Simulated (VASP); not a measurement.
System SnS (space group Cmcm, No. 63); source of the atomic positions: an entry of the Crystallography Open Database, as set up for an electronic-structure calculation.

```cif
data_structure
_symmetry_space_group_name_H-M 'Cmcm'
_symmetry_Int_Tables_number 63
_cell_length_a 4.1480
_cell_length_b 11.4800
_cell_length_c 4.1770
_cell_angle_alpha 90.000
_cell_angle_beta 90.000
_cell_angle_gamma 90.000
_cell_volume 198.90
loop_
_atom_site_label
_atom_site_type_symbol
_atom_site_symmetry_multiplicity
_atom_site_Wyckoff_symbol
_atom_site_fract_x
_atom_site_fract_y
_atom_site_fract_z
_atom_site_occupancy
Sn1 Sn 4 c 0.00000 0.88000 0.75000 1
S1 S 4 c 0.00000 0.65100 0.75000 1
```

Describe how the polyhedra about Sn are linked (bonds: S–Sn below 3.3 Å).

Sn: SnS5 square pyramid, sharing edges with eight neighbours and corners with four neighbours.

They form layers of corner- and edge-sharing square pyramids parallel to (010).

Centre to centre across a shared edge: 4.15 to 4.19 Å; across a shared corner: 5.89 Å.

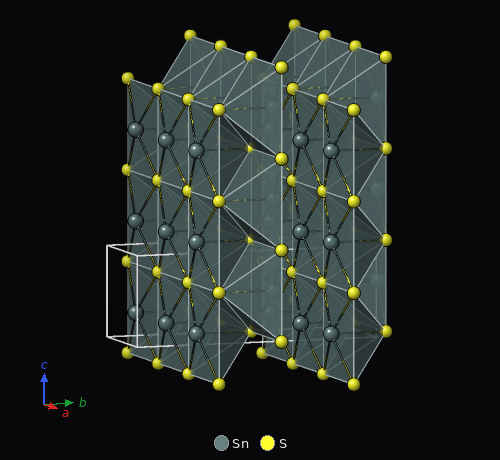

Polyhedra are drawn about Sn (bonds: S–Sn below 3.3 Å); other atoms are plain spheres.

Run time: the PBE single point behind this (4 atoms in its input) needed 5 min of wall time on one MPI rank of Intel Xeon Platinum 8375C (Ice Lake). The command was `mpirun -np 1 vasp_std > vasp.out`. The host was shared with other jobs.
